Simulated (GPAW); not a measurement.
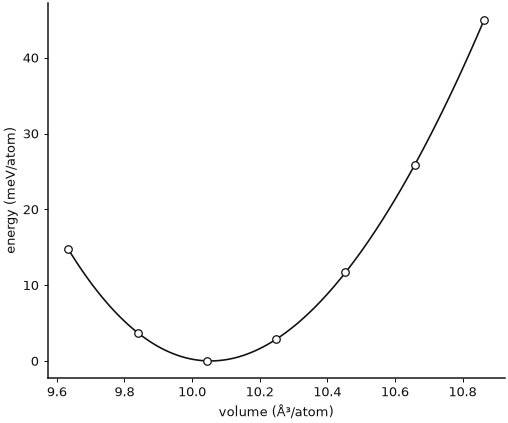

The plot gives the computed energy against volume.

Computed with GPAW 26.7.0: PAW DFT in plane waves, on a grid or in atomic orbitals, no spin polarisation; energies at scaled volumes of the given cell, shape and fractions fixed, counted from the fit's minimum, third-order Birch-Murnaghan fit. Level: PBEsol.

Question: For which of these solids was it computed?
A. Te₂Mo, P6_3/mmc (No. 194)
B. ZrB₂, P6/mmm (No. 191)
C. CdF₂, Fm-3m (No. 225)

Answer: B, ZrB₂: energy from 0.01 meV/atom to 44.99 meV/atom, V0 10.05 Å³/atom, B0 251 GPa. The others give: CdF₂, energy from 0.07 meV/atom to 16.38 meV/atom, V0 12.97 Å³/atom, B0 110 GPa; Te₂Mo, energy from 0.08 meV/atom to 42.70 meV/atom, V0 24.54 Å³/atom, B0 104 GPa.

For Te₂Mo, limits of the calculation: the atomic fractions, and in a volume scan the shape, are frozen while scaling, which makes layered, chain and framework solids too stiff.

For ZrB₂, limits of the calculation: the atomic fractions, and in a volume scan the shape, are frozen while scaling, which makes layered, chain and framework solids too stiff.

Run times: 3 timed runs behind this (PBEsol equation of state; inputs of 3 to 6 atoms) took 74 s to 3.1 min of wall time each, on 1 to 4 threads or MPI ranks of Arm Neoverse V2 or Intel Xeon 6975P-C (Granite Rapids). The hosts were shared, so the times are rough.
